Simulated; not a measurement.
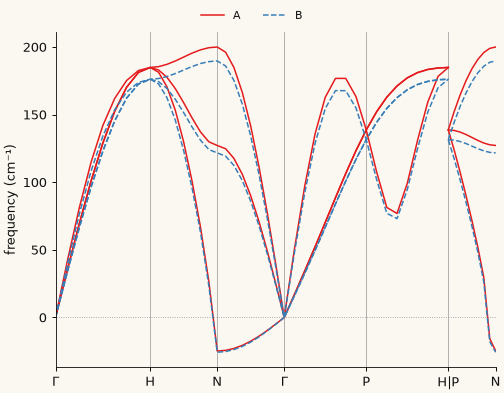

The figure compares two calculations of the phonon dispersion along Γ–H–N–Γ–P–H|P–N. The first is for Ag, space group Im-3m (No. 229).

Starting cell:
```cif
data_structure
_symmetry_space_group_name_H-M 'P 1'
_symmetry_Int_Tables_number 1
_cell_length_a 2.7377
_cell_length_b 2.7377
_cell_length_c 2.7377
_cell_angle_alpha 109.471
_cell_angle_beta 109.471
_cell_angle_gamma 109.471
_cell_volume 15.79
loop_
_atom_site_label
_atom_site_type_symbol
_atom_site_fract_x
_atom_site_fract_y
_atom_site_fract_z
_atom_site_occupancy
Ag1 Ag 0.00000 0.00000 0.00000 1
```

Method: harmonic phonon frequencies at points of high symmetry, interpolated from the force constants of a q mesh with the long-range term in polar insulators, imaginary frequencies are negative; plane waves with PAW datasets, Γ-centred k mesh. Level: LDA, no spin polarisation.

```csv
setting,value
wave cutoff,420 eV
k mesh,20×20×20
occupations,Fermi–Dirac
smearing width,0.15 eV
volume relative to the relaxed cell,0.98
phonon method,linear response
q mesh,2×2×2
```

In the second, the cell is expanded by 2.0 % in volume, to 16.12 Å³/atom.

Q: Which of A and B is the second calculation, and what did the change do?

A: B. The highest frequency on the path falls from 200.0 to 189.7 cm⁻¹ (−5.2 %), the lowest frequency at P falls from 138.7 to 131.5 cm⁻¹ (−5.2 %) and the lowest frequency on the path goes from 24.8i to 25.7i cm⁻¹. The shift of the highest frequency on the path amounts to a Grüneisen parameter of 2.62. Both cells are dynamically unstable.

For both, limits of the calculation: levels loosely converged; metal sensitive to the k mesh; vibrations at or below zero.

Run times: of two timed runs behind this (LDA phonon), the shorter needed 93 s of wall time and the longer 1.7 min, on one thread of Intel Xeon Platinum 8259CL (Skylake/Cascade Lake). Launch command: `dft run input.yaml --threads 1 --pin off --max-ram 3072MiB --backend cpu --events-out ev --progress --plain --runs-dir out`. The hosts were shared, and the program was a development build.
